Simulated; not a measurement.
## Two runs on Zn3CdSe4

System: Zn3CdSe4 (8 atoms in the cell).
Method of run A: DFT, PBE, plane waves, PAW, no spin polarisation.

The structure derives from a Materials Project entry. Text and figures count atoms from 1; the logs count them from 0 in places.

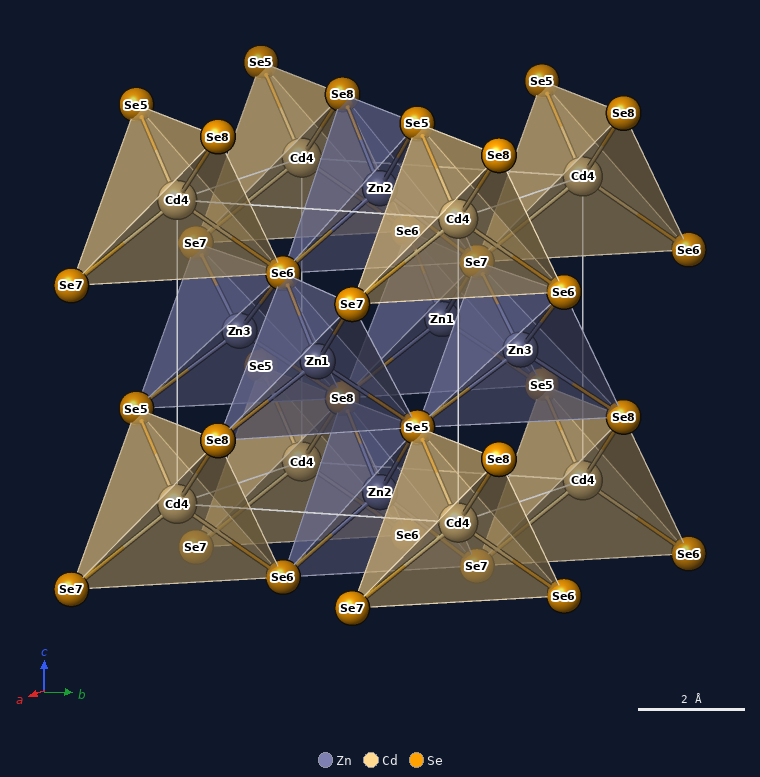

The input geometry (polyhedral view of the cell of the calculation, seen slightly off an axis; polyhedra are completed across the faces of the cell; atoms are numbered from 1 in the order of the input).

### The input, run A
```yaml
crystal:
  lattice:
    - [5.8487265174, 0.0, 0.0]
    - [0.0, 5.8487265174, 0.0]
    - [0.0, 0.0, 5.8487265174]
  atoms:
    - { symbol: Zn, position: [0.0, 0.5, 0.5] }
    - { symbol: Zn, position: [0.5, 0.5, 0.0] }
    - { symbol: Zn, position: [0.5, 0.0, 0.5] }
    - { symbol: Cd, position: [0.0, 0.0, 0.0] }
    - { symbol: Se, position: [0.7388735098, 0.7388735098, 0.2611264902] }
    - { symbol: Se, position: [0.7388735098, 0.2611264902, 0.7388735098] }
    - { symbol: Se, position: [0.2611264902, 0.7388735098, 0.7388735098] }
    - { symbol: Se, position: [0.2611264902, 0.2611264902, 0.2611264902] }
basis:
  ecutwfc: 420
  ecutrho_ratio: 4
kpoints:
  mp_grid: { grid: [6, 6, 6] }
hamiltonian:
  xc: pbe
scf:
  occupations: { method: gaussian, width: 0.05 }
  n_extra_bands: 32
output:
  forces: true
  eigenvalues: true
  stress: true
```

Command:
```bash
dft run input.yaml --threads 2 --pin off --max-ram 5120MiB --backend cpu --events-out ev --progress --plain --runs-dir out
```

Hardware: 2 threads of AMD EPYC (Zen 5), 16 GiB of memory available, shared host.

### Output, shortened to warnings, some set-up lines, iterations and results (run A)
```
Basis set: ecut = 420 eV, 3887 PW (Γ), exchange–correlation on 80×80×80 points (8 copies of the dense FFT grid, shifted against one another)
Symmetry: 24 space group operations
k-points: 20 of 216 (time reversal used)
Initial density: superposition of atomic densities (neutral atoms: chi_scale 0, normalization atom), corrected by the library's trained network
[...]
SCF iter   1: F=—  HF=-40093.308062 eV  |F-HF|=—  |Δ(HF+E_count)|=         —  Δρ=8.35e-4  dr2=2.44e-3  ethr=1.77e-3  ⟨swp⟩=5.7  Hψ=7182  notcnv=0  defer=235
SCF iter   2: F=—  HF=-40093.309071 eV  |F-HF|=—  |Δ(HF+E_count)|=   1.01e-3  Δρ=5.41e-4  dr2=7.63e-4  ethr=2.03e-6  ⟨swp⟩=2.0  Hψ=3104  notcnv=0  defer=333
SCF iter   3: F=—  HF=-40093.309222 eV  |F-HF|=—  |Δ(HF+E_count)|=   1.50e-4  Δρ=4.01e-4  dr2=1.83e-4  ethr=6.36e-7  ⟨swp⟩=2.0  Hψ=2038  notcnv=0  defer=333
SCF iter   4: F=—  HF=-40093.309150 eV  |F-HF|=—  |Δ(HF+E_count)|=   7.12e-5  Δρ=1.15e-4  dr2=2.32e-5  ethr=1.52e-7  ⟨swp⟩=2.0  Hψ=1858  notcnv=0  defer=333
SCF iter   5: F=—  HF=-40093.309330 eV  |F-HF|=—  |Δ(HF+E_count)|=   1.80e-4  Δρ=4.51e-5  dr2=6.40e-6  ethr=1.93e-8  ⟨swp⟩=2.0  Hψ=1558  notcnv=0  defer=333
SCF iter   6: F=—  HF=-40093.309341 eV  |F-HF|=—  |Δ(HF+E_count)|=   1.06e-5  Δρ=2.88e-5  dr2=1.70e-6  ethr=5.33e-9  ⟨swp⟩=2.0  Hψ=2038  notcnv=0  defer=333
SCF iter   7: F=—  HF=-40093.309343 eV  |F-HF|=—  |Δ(HF+E_count)|=   2.21e-6  Δρ=6.44e-6  dr2=1.14e-7  ethr=1.42e-9  ⟨swp⟩=2.0  Hψ=2498  notcnv=0  defer=333
SCF iter   8: F=-40093.309343 eV  HF=-40093.309343 eV  |F-HF|=1.42e-9  |Δ(HF+E_count)|=   2.57e-7  Δρ=1.86e-6  dr2=7.11e-9  ethr=8.33e-11  ⟨swp⟩=11.8  Hψ=10670  notcnv=0
SCF 1 converged in 8 iterations: F = -40093.309343 eV  dr2 = 7.11e-9
SCF converged after 8 iterations
Free energy (F): -40093.309343 eV
Harris-Foulkes:  -40093.309343 eV  (|F-HF|=1.42e-9)
Internal energy: -40093.309343 eV  (E = F + TS)
E sigma→0 (E₀):  -40093.309343 eV
Fermi energy:    6.933381 eV
--- Per-component energies (eV) ---
  E_band       = -2083.289121
  E_kinetic    = 1370.617207
  E_local      = -19801.177275  (includes V_loc(G=0)·N_el)
  E_nonlocal   = -505.582174
  E_hartree    = 9240.036010
  E_xc         = -1003.403932
  E_vxc        = -767.921022  (∫ρ·V_xc dr)
  E_paw        = -17214.743101  (= ΣΔE_a)
  E_vpaw       = -859.295641  (= ΣTr[D̂ρ^β])
  E_aug_tail   = -0.003477  (compensation charges beyond the density's cutoff)
  E_ewald      = -12179.052601
  E_smearing   = -0.000000  (= −TS)
  E_closure    = 0.000000  (closes the sum)
  Σ components = -40093.309343   (vs F -40093.309343, Δ=0.00e0)
--- Forces (eV/Å), atoms counted from 1 ---
  atom   1  Zn    -0.00000000     0.00000000     0.00000000
  atom   2  Zn    -0.00000000    -0.00000000    -0.00000000
  atom   3  Zn    -0.00000000     0.00000000    -0.00000000
  atom   4  Cd    -0.00000000     0.00000000    -0.00000000
  atom   5  Se    -0.00005492    -0.00005492     0.00005492
  atom   6  Se    -0.00005492     0.00005492    -0.00005492
  atom   7  Se     0.00005492    -0.00005492    -0.00005492
  atom   8  Se     0.00005492     0.00005492     0.00005492
  max |Σ_I F_I| component: 1.35e-16 eV/Å
--- Stress (GPa, compression-positive) ---
       -0.001549      -0.000000       0.000000
        0.000000      -0.001549      -0.000000
        0.000000      -0.000000      -0.001549
  P = ⅓ Tr σ = -0.0015 GPa (-0.015 kbar)
```

The input of run B differs as follows (lines with − go, lines with + come):
```diff
-  ecutrho_ratio: 4
-  n_extra_bands: 32
```

How does run B compare with run A?

The energy doesn't change within 0.01 meV per atom. The number of SCF iterations is the same.

### Output, shortened to warnings, some set-up lines, iterations and results (run B)
```
Basis set: ecut = 420 eV, 3887 PW (Γ), exchange–correlation on 80×80×80 points (8 copies of the dense FFT grid, shifted against one another)
Symmetry: 24 space group operations
k-points: 20 of 216 (time reversal used)
Initial density: superposition of atomic densities (neutral atoms: chi_scale 0, normalization atom), corrected by the library's trained network
[...]
SCF iter   1: F=—  HF=-40093.307548 eV  |F-HF|=—  |Δ(HF+E_count)|=         —  Δρ=8.65e-4  dr2=2.63e-3  ethr=1.77e-3  ⟨swp⟩=6.2  Hψ=5054  notcnv=0  defer=11
SCF iter   2: F=—  HF=-40093.309090 eV  |F-HF|=—  |Δ(HF+E_count)|=   1.54e-3  Δρ=5.56e-4  dr2=8.79e-4  ethr=2.19e-6  ⟨swp⟩=2.0  Hψ=2669  notcnv=0  defer=35
SCF iter   3: F=—  HF=-40093.309216 eV  |F-HF|=—  |Δ(HF+E_count)|=   1.26e-4  Δρ=4.13e-4  dr2=2.11e-4  ethr=7.33e-7  ⟨swp⟩=2.0  Hψ=2034  notcnv=0  defer=3
SCF iter   4: F=—  HF=-40093.309137 eV  |F-HF|=—  |Δ(HF+E_count)|=   7.90e-5  Δρ=1.23e-4  dr2=2.75e-5  ethr=1.76e-7  ⟨swp⟩=2.0  Hψ=1858  notcnv=0  defer=3
SCF iter   5: F=—  HF=-40093.309325 eV  |F-HF|=—  |Δ(HF+E_count)|=   1.88e-4  Δρ=6.10e-5  dr2=1.04e-5  ethr=2.29e-8  ⟨swp⟩=2.0  Hψ=1526  notcnv=0  defer=3
SCF iter   6: F=—  HF=-40093.309340 eV  |F-HF|=—  |Δ(HF+E_count)|=   1.55e-5  Δρ=3.38e-5  dr2=2.35e-6  ethr=8.67e-9  ⟨swp⟩=2.0  Hψ=2038  notcnv=0  defer=3
SCF iter   7: F=—  HF=-40093.309343 eV  |F-HF|=—  |Δ(HF+E_count)|=   2.56e-6  Δρ=6.86e-6  dr2=1.44e-7  ethr=1.96e-9  ⟨swp⟩=2.0  Hψ=2498  notcnv=0  defer=3
SCF iter   8: F=-40093.309343 eV  HF=-40093.309343 eV  |F-HF|=2.20e-9  |Δ(HF+E_count)|=   2.96e-7  Δρ=1.77e-6  dr2=5.18e-9  ethr=8.33e-11  ⟨swp⟩=7.7  Hψ=5703  notcnv=0
SCF 1 converged in 8 iterations: F = -40093.309343 eV  dr2 = 5.18e-9
SCF converged after 8 iterations
Free energy (F): -40093.309343 eV
Harris-Foulkes:  -40093.309343 eV  (|F-HF|=2.20e-9)
Internal energy: -40093.309343 eV  (E = F + TS)
E sigma→0 (E₀):  -40093.309343 eV
Fermi energy:    6.933372 eV
--- Per-component energies (eV) ---
  E_band       = -2083.290216
  E_kinetic    = 1370.617393
  E_local      = -19801.178243  (includes V_loc(G=0)·N_el)
  E_nonlocal   = -505.582564
  E_hartree    = 9240.036769
  E_xc         = -1003.404037
  E_vxc        = -767.921145  (∫ρ·V_xc dr)
  E_paw        = -17214.742583  (= ΣΔE_a)
  E_vpaw       = -859.294962  (= ΣTr[D̂ρ^β])
  E_aug_tail   = -0.003477  (compensation charges beyond the density's cutoff)
  E_ewald      = -12179.052601
  E_smearing   = -0.000000  (= −TS)
  E_closure    = 0.000000  (closes the sum)
  Σ components = -40093.309343   (vs F -40093.309343, Δ=0.00e0)
--- Forces (eV/Å), atoms counted from 1 ---
  atom   1  Zn    -0.00000000     0.00000000     0.00000000
  atom   2  Zn    -0.00000000     0.00000000     0.00000000
  atom   3  Zn    -0.00000000    -0.00000000    -0.00000000
  atom   4  Cd    -0.00000000     0.00000000    -0.00000000
  atom   5  Se    -0.00005267    -0.00005267     0.00005267
  atom   6  Se    -0.00005267     0.00005267    -0.00005267
  atom   7  Se     0.00005267    -0.00005267    -0.00005267
  atom   8  Se     0.00005267     0.00005267     0.00005267
  max |Σ_I F_I| component: 1.34e-16 eV/Å
--- Stress (GPa, compression-positive) ---
       -0.001543       0.000000       0.000000
        0.000000      -0.001543      -0.000000
        0.000000      -0.000000      -0.001543
  P = ⅓ Tr σ = -0.0015 GPa (-0.015 kbar)
```

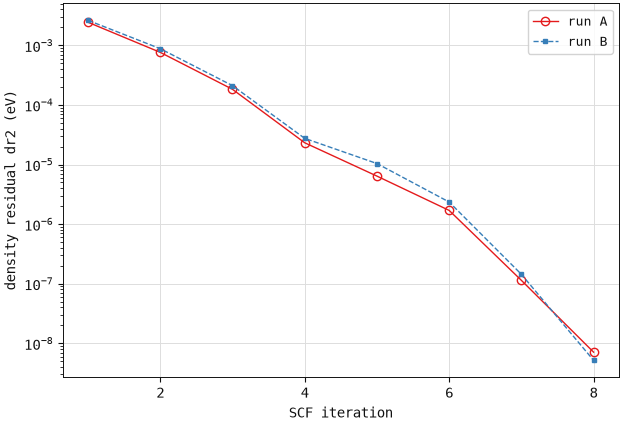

Convergence of the two runs: density residual dr2 against the SCF iteration. Run A takes 8 iterations in all, and run B takes 8.

### The two runs side by side

```csv
quantity,run A,run B
outcome,converged,converged
free energy per atom (eV),−5011.6637,−5011.6637
gap on the mesh (eV),0.92,0.92
pressure (GPa),0.00,0.00
largest force (eV/Å),0.000,0.000
SCF iterations,8,8
irreducible k-points,20,20
plane waves at Γ,3887,3887
wall time (shared host),5.4 s,4.3 s
```
